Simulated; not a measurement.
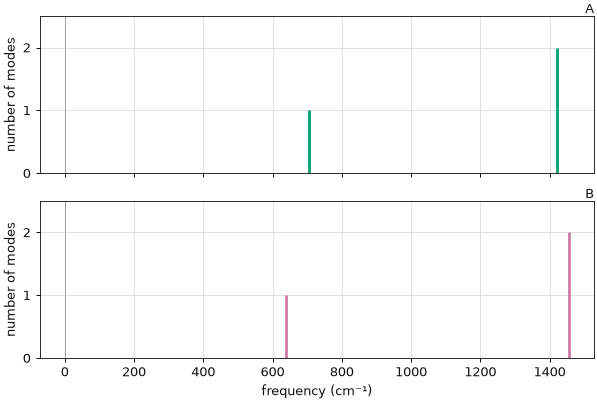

The figure compares two calculations of the zone-centre optical phonon frequencies (the three acoustic modes are left out). The first is for BN, space group R3m (No. 160).

Starting cell:
```
B N
1.0
     1.22870    0.70939    2.61341
    -1.22870    0.70939    2.61341
     0.00000   -1.41878    2.61341
B N
1 1
Direct
  0.00190 0.00190 0.00190
  0.33053 0.33053 0.33053
```

Calculation: harmonic phonon frequencies at the zone centre with atoms at rest in the given cell, without the long-range term of polar modes, the three translations left out, imaginary frequencies are negative; plane waves with PAW datasets, Γ-centred k mesh. Level: LDA, no spin polarisation.

```tsv
setting	value
wave cutoff	420 eV
k mesh	12×12×12
occupations	fixed
pressure	20 GPa
phonon method	linear response
```

In the second, the cell is expanded by 9.1 % in volume, to 7.46 Å³/atom, with shape and atoms relaxed (pressure 9 GPa against 20).

Question: Which of A and B is the second calculation, and what did the change do?

Answer: A. The highest mode falls from 1455.9 to 1422.1 cm⁻¹ (−2.3 %) and the lowest optical mode rises from 639.3 to 704.2 cm⁻¹ (+10 %). The shift of the highest mode amounts to a Grüneisen parameter of 0.27.

Of two timed runs behind this (LDA phonon), the shorter needed 13 s of wall time and the longer 73 s, on one thread of AMD EPYC 7R43 (Zen 3) or AMD EPYC 9R45 (Zen 5). Launch command: `dft run input.yaml --threads 1 --pin off --max-ram 3072MiB --backend cpu --events-out ev --progress --plain --runs-dir out`. The hosts were shared with other jobs. The program was a development build.
